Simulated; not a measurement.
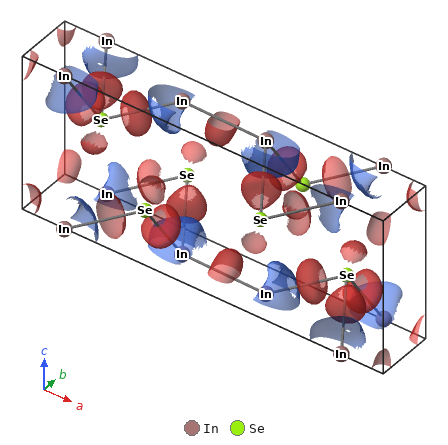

InSe. Density of the crystal less the sum of free-atom densities: red surfaces at +0.04 and blue ones at −0.04 e/Å³, in the conventional cell seen slightly off an axis (the regions close to the nuclei are left out). Cores are masked to 0.9 Å (In) and 0.8 Å (Se).

Space group C2/m; not relaxed (largest force 0.8 eV/Å); the calculation finds a residual pressure of about 3 GPa at this fixed cell.

All numbers below come from DFT PBE, scalar-relativistic, plane waves, PAW.

In a PAW calculation such maps are meaningful between the atoms, not at the nuclei.

**Where does charge go when the atoms form this crystal?**

In–Se (2.58 Å): Δρ is +0.09 e/Å³ at the midpoint, with a peak of 0.11 e/Å³ 1.1 Å from Se: charge gathers in the bond, as in covalent bonding. In–In (2.74 Å): Δρ is +0.11 e/Å³ at the midpoint, where it peaks: charge gathers in the bond, as in covalent bonding. Over the whole cell, outside the masked cores, the largest gain, 0.11 e/Å³, lies 1.4 Å from an indium nucleus, and the largest loss lies at the edge of the masked core of In. The rearranged charge, half the integral of |Δρ|, is about 0.21 e an atom. Bader charges: In +0.77 and Se −0.77 e.

**Does the calculation give a gap?**

It is gapped, with a Kohn–Sham gap of 1.00 eV on the k-point mesh.

The run took 32 s on 2 threads of Intel(R) Xeon(R) Platinum 8488C (Sapphire Rapids) (shared host), peak memory 0.8 GiB.
